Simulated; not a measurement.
**A series of single points on Ru**

System: Ru (P2₁/m, 2 atoms in the cell).
Method: DFT PBEsol, scalar-relativistic, plane waves, PAW, PAW set soft_1, no spin polarisation.

The 6 runs differ only in the geometry, by a shift of atoms along one path in a fixed cell. The shift s is measured from run 4: Ru1 moves along the Cartesian direction (0.00, −1.00, 0.00), and Ru2 with it in fixed proportion. The structure derives from an entry of the Crystallography Open Database.

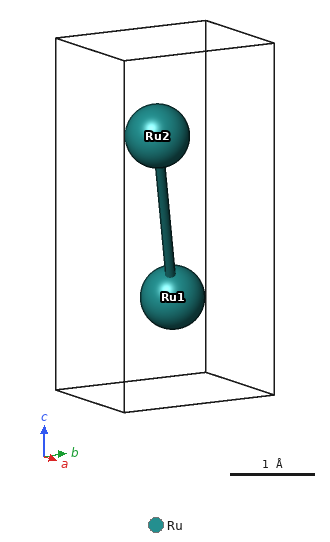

Figure 1. The structure of run 4 (ball-and-stick view of the cell of the calculation, seen slightly off an axis; atoms are numbered from 1 in the order of the input).

## Input of run 4
```yaml
crystal:
  lattice:
    - [2.6896847532, 0.0, 0.0]
    - [-1.3448423766, 2.3293353245, 0.0]
    - [0.0, 0.0, 4.2523798378]
  atoms:
    - { symbol: Ru, position: [0.2886209344, 0.646618029, 0.25] }
    - { symbol: Ru, position: [0.7113790656, 0.353381971, 0.75] }
basis:
  ecutwfc: 420
kpoints:
  mp_grid: { grid: [18, 18, 10] }
hamiltonian:
  xc: pbesol
  pseudopotentials: { kind: paw, paw: { folder: soft_1 } }
scf:
  occupations: { method: gaussian, width: 0.15 }
output:
  forces: true
  stress: true
  eigenvalues: true
```

Command:
```bash
dft run input.yaml --threads 1 --pin off --max-ram 2048MiB --backend cpu --events-out ev --progress --plain --runs-dir out
```

Run 2 differs from it as follows:
```diff
-    - { symbol: Ru, position: [0.2886209344, 0.646618029, 0.25] }
-    - { symbol: Ru, position: [0.7113790656, 0.353381971, 0.75] }
+    - { symbol: Ru, position: [0.3186724256, 0.7067210114, 0.25] }
+    - { symbol: Ru, position: [0.6813275744, 0.2932789886, 0.75] }
```

## Results, with one run withheld

```csv
run,shift s of Ru1 (Å),"free energy per atom, from the lowest run given (meV)",pressure (GPa),force along the path (eV/Å)
1,−0.1867,129.96,5.57,3.651
2,−0.1400,?,?,?
3,−0.0934,6.52,2.15,1.480
4,0.0000,0.00,2.38,−1.245
5,0.0466,45.77,3.72,−2.690
6,0.0933,124.93,5.75,−4.040
```

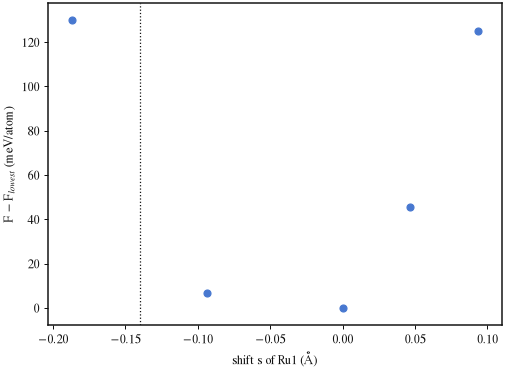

Figure 2. Free energy per atom of the runs given; the dotted line marks run 2.

Fit the runs given and predict run 2.

A cubic polynomial in the coordinate, fitted to the 5 runs given, misses them by at most 0.34 meV per atom. With x = s + 0.0280, it reads F = −11 + 198.15 x + 7280.2 x² + 2734.6 x³ (meV per atom). At run 2 it gives 54.29 meV per atom, and the run itself gives 55.37. The slope of the fit gives a force −dF/ds of 2.659 eV/Å along the path (summed over the atoms that move), and the printed forces give 2.685 eV/Å. The fit has its minimum at s = −0.0417 Å.

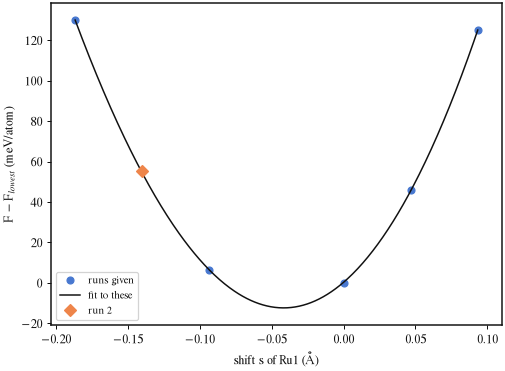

Figure 3. The fit and the withheld run.

## Output, shortened to warnings, some set-up lines, iterations and results (run 2)
```
Warning: [file] the record states the generating functional pbe (its physics header spells it `PBE`), which answers neither for hamiltonian.xc's functional nor for the pbesol family's — results may be inconsistent (PPs are generated against a specific XC)
Basis set: ecut = 420 eV, 537 PW (Γ), exchange–correlation on 36×36×60 points (8 copies of the dense FFT grid, shifted against one another)
Symmetry: 4 space group operations
k-points: 984 of 3240
Initial density: superposition of atomic densities (chi_scale 0.1, normalization cell)
[...]
SCF iter   1: F=—  HF=-11634.242961 eV  |F-HF|=—  |Δ(HF+E_count)|=         —  Δρ=1.29e-1  dr2=4.18e0  ethr=3.10e-3  ⟨swp⟩=4.9  Hψ=75961  notcnv=0
SCF iter   2: F=—  HF=-11633.230353 eV  |F-HF|=—  |Δ(HF+E_count)|=    1.01e0  Δρ=6.92e-2  dr2=1.19e0  ethr=3.10e-3  ⟨swp⟩=2.3  Hψ=39901  notcnv=0  defer=109
SCF iter   3: F=—  HF=-11632.835418 eV  |F-HF|=—  |Δ(HF+E_count)|=   3.95e-1  Δρ=3.89e-3  dr2=1.67e-3  ethr=3.10e-3  ⟨swp⟩=2.0  Hψ=31145  notcnv=0  defer=109
SCF iter   4: F=—  HF=-11632.837283 eV  |F-HF|=—  |Δ(HF+E_count)|=   1.87e-3  Δρ=4.87e-4  dr2=3.79e-5  ethr=5.21e-6  ⟨swp⟩=2.4  Hψ=42298  notcnv=0  defer=98
SCF iter   5: F=—  HF=-11632.837275 eV  |F-HF|=—  |Δ(HF+E_count)|=   8.61e-6  Δρ=1.83e-4  dr2=5.40e-6  ethr=1.18e-7  ⟨swp⟩=2.0  Hψ=32966  notcnv=0  defer=98
SCF iter   6: F=-11632.837273 eV  HF=-11632.837273 eV  |F-HF|=2.85e-8  |Δ(HF+E_count)|=   1.88e-6  Δρ=2.25e-5  dr2=4.92e-8  ethr=3.13e-10  ⟨swp⟩=4.0  Hψ=92064  notcnv=0
SCF 1 converged in 6 iterations: F = -11632.837273 eV  dr2 = 4.92e-8
SCF converged after 6 iterations
Free energy (F): -11632.837273 eV
Harris-Foulkes:  -11632.837273 eV  (|F-HF|=2.85e-8)
Internal energy: -11632.816818 eV  (E = F + TS)
E sigma→0 (E₀):  -11632.827045 eV
Entropy (-TS):   -0.020455 eV (-10.228 meV/atom)
Fermi energy:    23.797491 eV
--- Per-component energies (eV) ---
  E_band       = -100.135778
  E_kinetic    = 922.284310
  E_local      = -2507.348224  (includes V_loc(G=0)·N_el)
  E_nonlocal   = 829.172508
  E_hartree    = 829.768336
  E_xc         = -339.028530
  E_vxc        = -430.152340  (∫ρ·V_xc dr)
  E_paw        = -6880.257686  (= ΣΔE_a)
  E_vpaw       = -573.622887  (= ΣTr[D̂ρ^β])
  E_aug_tail   = 0.001226  (compensation charges beyond the density's cutoff)
  E_ewald      = -4487.915351
  E_core_change = 0.506593  (= ΣΔE_core)
  E_smearing   = -0.020455  (= −TS)
  E_closure    = 0.000000  (closes the sum)
  Σ components = -11632.837273   (vs F -11632.837273, Δ=0.00e0)
--- Forces (eV/Å), atoms counted from 1 ---
  atom   1  Ru     1.49389154    -1.34244131     0.00000000
  atom   2  Ru    -1.49389154     1.34244131     0.00000000
  max |Σ_I F_I| component: 2.22e-16 eV/Å
--- Stress (GPa, compression-positive) ---
       -2.335223       3.974554       0.000000
        3.974553       4.568864       0.000000
        0.000000       0.000000       7.969155
  P = ⅓ Tr σ = 3.4009 GPa (34.009 kbar)
```

Warnings of the run: the PAW datasets were made with another functional.

Time and hardware: 6 timed runs behind this (PBEsol single point; inputs of 2 atoms) needed 11 to 14 s of wall time each (median 12 s), on one thread of Intel Xeon 6975P-C (Granite Rapids). The hosts were shared with other jobs. The program was a development build.
